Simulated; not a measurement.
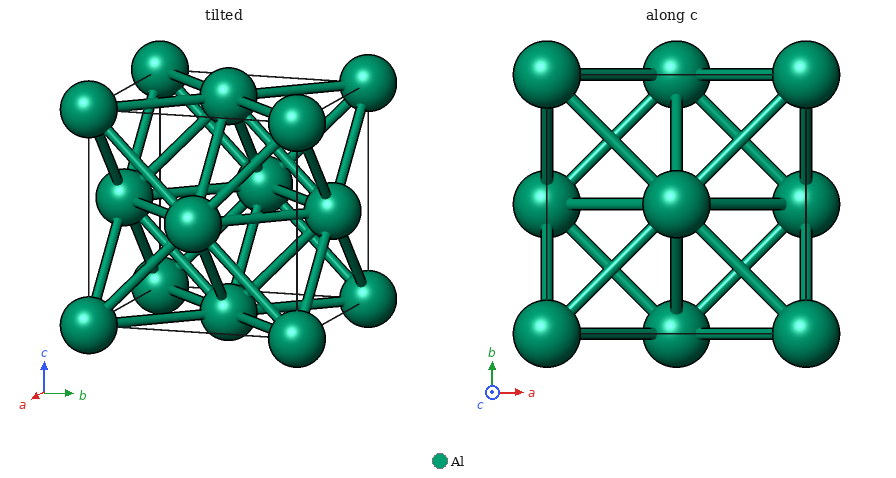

Shown here is a ball-and-stick view of the crystal, taken slightly off an axis and along the c axis. The frame is the conventional unit cell; atoms at its boundary are shown with their periodic copies.

Al, face-centred cubic (Cu type), space group Fm-3m (No. 225), a = 4.041 Å, b = 4.041 Å, c = 4.041 Å, α = 90.00°, β = 90.00°, γ = 90.00°. Starting structure: a measured structure from the Crystallography Open Database. Earlier steps of the study, as a rule a relaxation of our own, may have changed the cell and positions, so they can lie some per cent off the listed ones. It was run through an electronic-structure code as a DFT input.

This one geometry was computed with an electronic-structure code (DFT, plane waves, PAW) at three levels of theory: r2SCAN, LDA and PBE.

### Which level gives the highest pressure at this volume, and what does that say about its equilibrium volume?

Highest: PBE (0.0 GPa), which points to the largest equilibrium volume. Lowest, with the smallest volume: r2SCAN (-3.1 GPa) and LDA (-3.2 GPa). Levels within 0.5 GPa of each other can't be told apart.

### How does the band gap change with the level of theory?

All levels give a metal.

### Collect the results in a table.

| level | cutoff (eV) | k-mesh of the run's cell | gap (eV) | pressure (GPa) |
| --- | --- | --- | --- | --- |
| r2SCAN | 500 | 18×18×18 | metal | -3.1 |
| LDA | 420 | 18×18×18 | metal | -3.2 |
| PBE | 420 | 18×18×18 | metal | 0.0 |

Gaps are taken on the k-mesh, the band path or extra points of each run.

Wall times: LDA single point, 12 s; PBE single point, 13 s; r2SCAN single point, 18 s. They ran on one thread of Intel Xeon Platinum 8259CL (Skylake/Cascade Lake). Launch command: `dft run input.yaml --threads 1 --pin off --max-ram 2560MiB --backend cpu --events-out ev --progress --plain --runs-dir out`. Each time covers all that its run computed. The hosts were shared, so the times are rough. The program was a development build.
